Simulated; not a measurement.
**I: density, localisation and related maps**

```yaml
crystal:
  lattice:
    - [-3.62306, 2.37684, 0.00000]
    - [0.00000, 0.00000, -9.79344]
    - [-0.02395, -4.79004, 0.00000]
  atoms:
    - { symbol: I, position: [0.00000, 0.61560, 0.64930] }
    - { symbol: I, position: [0.00000, 0.88440, 0.14930] }
    - { symbol: I, position: [0.00000, 0.38440, 0.35070] }
    - { symbol: I, position: [0.00000, 0.11560, 0.85070] }
```

Space group P2₁/c; not relaxed (largest force 0.8 eV/Å).

Theory: Kohn-Sham DFT of a periodic cell, PBEsol, built-in PAW.

Core electrons are frozen (PAW), and the valence fields are smoothed inside the atomic spheres.

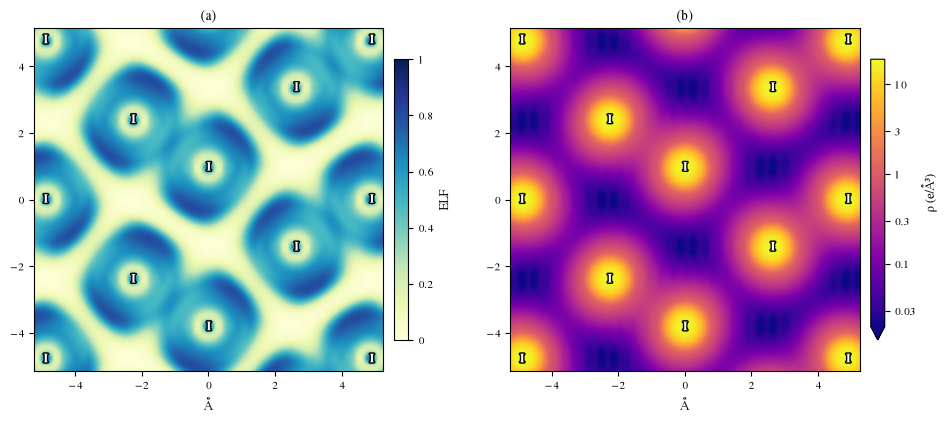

Figure 1. (a) electron localisation function; (b) valence charge density (pseudo) on the (100) plane of the conventional cell.

Interpret the plot.

- Atoms in the plane: I.
- I–I (2.68 Å): ρ at the midpoint is about 0.53 e/Å³; the ELF peaks at about 0.65 between the atoms.
- Between the atoms the lowest density in this plane is 0.02 e/Å³.
- The ELF also peaks beside I, away from the bonds: lone-pair regions.

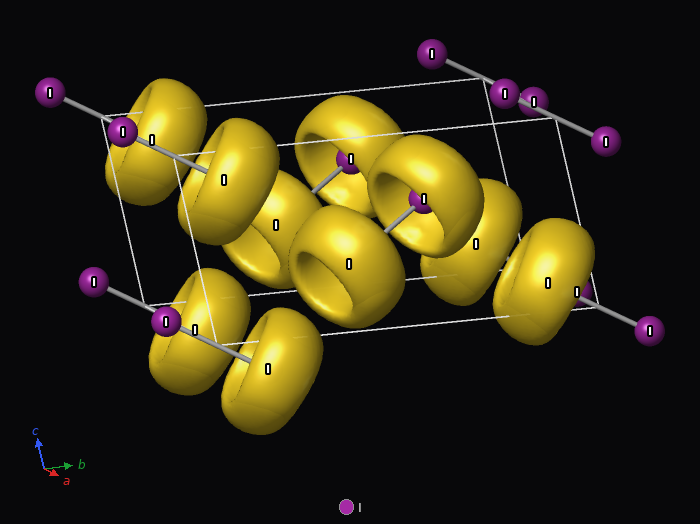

Figure 2. Isosurface of the ELF at 0.7 (yellow), seen slightly off an axis. Core shells and regions of very low density are left out. Sticks mark near contacts.

What do the ELF domains correspond to?

The ELF exceeds this value in four regions wrapped around I (the valence shell of each), counted in one cell of 4 atoms. Regions shared between cells count once.

Metal or insulator at this level of theory?

It is gapped, with a Kohn–Sham gap of 1.3 eV at the computed k-points, an upper bound to the gap of this method.

Run time: the PBEsol band structure behind this (4 atoms in its input) took 33 s on 2 threads of Arm Neoverse V2, with a peak memory of 0.84 GiB. Command: `dft run input.yaml --threads 2 --pin off --max-ram 5632MiB --backend cpu --events-out ev --progress --plain --runs-dir out`. The host was shared, so the time is rough. The program was a development build.
